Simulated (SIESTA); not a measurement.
## Energy of GaN along an even scaling of the cell

System: GaN (F-43m, 2 atoms in the cell).
Method: Kohn-Sham DFT of a periodic cell, AM05, PseudoDojo 0.4 standard, converted to PSML, no spin polarisation (SIESTA 5.4.2).

The 7 runs differ only in the geometry, by an even scaling of the cell at fixed fractional positions. The structure derives from a Materials Project entry.

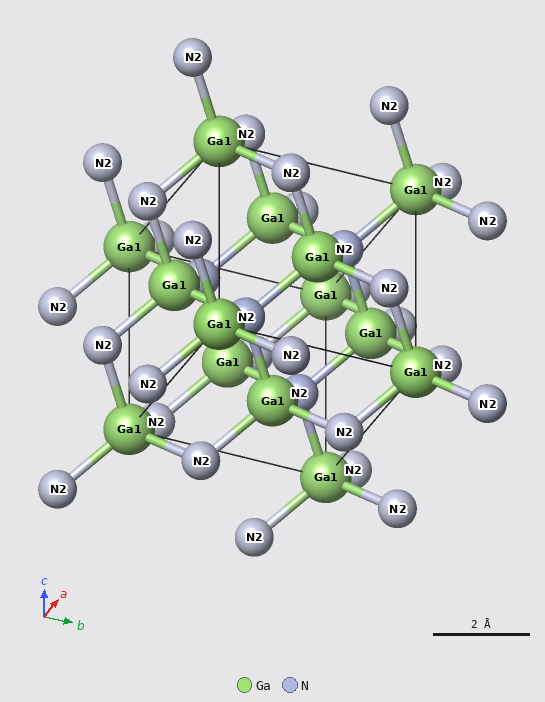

Figure 1. The structure of run 4 (ball-and-stick view of the cell 4 times as large as that of the calculation, set on its symmetry axes, seen at an oblique angle; neighbours outside the cell are drawn fainter; atoms are numbered from 1 in the order of the input).

**Input of run 4**
```
SystemName                      GaN
SystemLabel                     GaN
NumberOfSpecies                 2
NumberOfAtoms                   2
%block ChemicalSpeciesLabel
  1  31 Ga
  2   7 N
%endblock ChemicalSpeciesLabel

LatticeConstant                 1.0 Ang
%block LatticeVectors
     0.0000000000     2.2535006075     2.2535006075
     2.2535006075     0.0000000000     2.2535006075
     2.2535006075     2.2535006075     0.0000000000
%endblock LatticeVectors
AtomicCoordinatesFormat         Fractional
%block AtomicCoordinatesAndAtomicSpecies
     0.0000000000     0.0000000000     0.0000000000  1  Ga
     0.2500000000     0.2500000000     0.2500000000  2  N
%endblock AtomicCoordinatesAndAtomicSpecies

%block kgrid.MonkhorstPack
   10   0   0  0.0
    0  10   0  0.0
    0   0  10  0.0
%endblock kgrid.MonkhorstPack
XC.Functional                   GGA
XC.Authors                      AM05
PAO.BasisSize                   DZP
PAO.EnergyShift                 0.002 Ry
Mesh.Cutoff                     800 Ry
OccupationFunction              FD
ElectronicTemperature           0.05 eV
MaxSCFIterations                120
SCF.MustConverge                false
SCF.Mixer.Method                Pulay
SCF.Mixer.Weight                0.25
SCF.Mixer.History               8
SCF.DM.Tolerance                5.0e-05
SCF.H.Tolerance                 1.0e-03 eV
WriteForces                     true
Charge.Mulliken                 end
%block PAO.Basis
  Ga 4
  n=4 0 2
    6.830 0.000
  n=4 1 2
    9.500 0.000
  n=3 2 1
    3.752
  n=4 2 1
    9.500
%endblock PAO.Basis
```

Command:
```bash
siesta GaN.fdf > GaN.out 2>&1
```

Lattice vectors (Å) and fractional positions of run 4:
```
   0.000000    2.253501    2.253501
   2.253501    0.000000    2.253501
   2.253501    2.253501    0.000000
Ga  0.000000  0.000000  0.000000
N   0.250000  0.250000  0.250000
```

Run 5 differs from it as follows:
```diff
-     0.0000000000     2.2535006075     2.2535006075
-     2.2535006075     0.0000000000     2.2535006075
-     2.2535006075     2.2535006075     0.0000000000
+     0.0000000000     2.2684248875     2.2684248875
+     2.2684248875     0.0000000000     2.2684248875
+     2.2684248875     2.2684248875     0.0000000000
```

**Results, with one run withheld**

| run | volume per atom (Å³) | free energy per atom, from the lowest run given (meV) | pressure (GPa) | gap on the mesh (eV) |
| --- | --- | --- | --- | --- |
| 1 | 10.757 | 40.90 | 17.08 | 2.13 |
| 2 | 10.986 | 20.26 | 11.79 | 1.99 |
| 3 | 11.215 | 6.97 | 6.98 | 1.85 |
| 4 | 11.444 | 0.00 | 2.85 | 1.72 |
| 5 | 11.673 | ? | ? | ? |
| 6 | 11.902 | 2.80 | −4.53 | 1.46 |
| 7 | 12.131 | 11.24 | −7.23 | 1.34 |

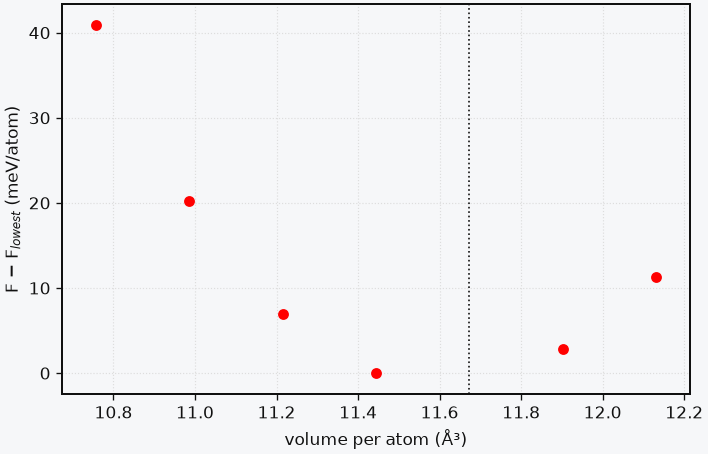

Figure 2. Free energy per atom of the runs given; the dotted line marks run 5.

Fit the runs given and predict run 5.

A cubic polynomial in V^(−2/3) (the Birch–Murnaghan form), fitted to the 6 runs given, misses them by at most 0.04 meV per atom. With x = V^(−2/3) − 0.19755 Å⁻², it reads F = 1.139 + 2007.8 x + 4.0729e+05 x² + 1.0004e+06 x³ (meV per atom). At run 5 it gives −1.14 meV per atom, and the run itself gives −1.27. The slope of the fit gives a pressure −dF/dV of −1.04 GPa there, and the run prints −1.02 GPa. The fit has its minimum at 11.608 Å³ per atom, where V d²F/dV² gives 187 GPa: the bulk modulus at this level, since symmetry fixes the shape and the positions. The gap on the mesh goes, without turning, from 2.13 eV in run 1 to 1.34 eV in run 7; run 5 has 1.59 eV. These are gaps of this functional on this mesh, which can miss the band edges; they aren't the measured gap.

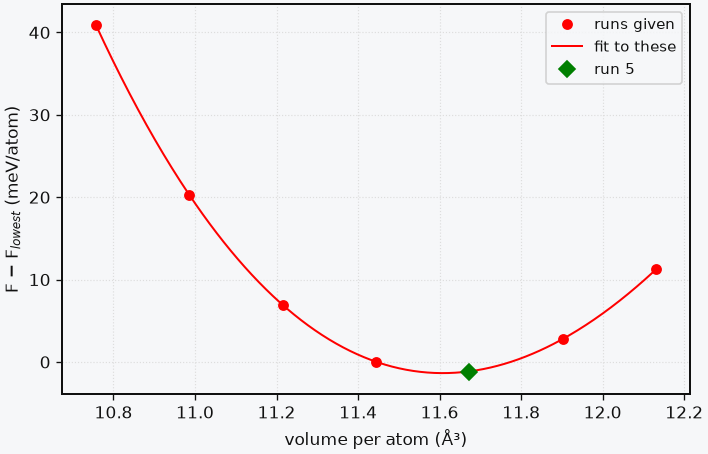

Figure 3. The fit and the withheld run.

**Some lines of the output (run 5)**
```
[...]
outcell: Cell volume (Ang**3)        :     23.3455
stepf: Fermi-Dirac step function
siesta: Etot    =     -2353.202426
siesta: FreeEng =     -2353.202426
        iscf     Eharris(eV)        E_KS(eV)     FreeEng(eV)     dDmax    Ef(eV) dHmax(eV)
siesta: E_KS(eV) =            -2356.3539
siesta: E_KS - E_eggbox =     -2356.3539
siesta: Etot    =     -2356.353941
siesta: FreeEng =     -2356.353941
siesta:         Fermi =      -6.136919
siesta: Cell volume =         23.345501 Ang**3
    Orbital volume contribution        =           2.346228 eV
```

Notes on the run: xc_check: WARNING: Pseudopotential generated with GGA PBEsol functional. Points of doubt noted for this run: mulliken charges of long orbitals. With a small basis of atomic orbitals these values can differ much from converged plane-wave results.

Timing: 7 timed runs behind this (AM05 single point; inputs of 2 atoms) needed 93 s to 1.9 min of wall time each (median 1.7 min), on one thread of Arm Neoverse V2. The hosts were shared, so the times are rough.
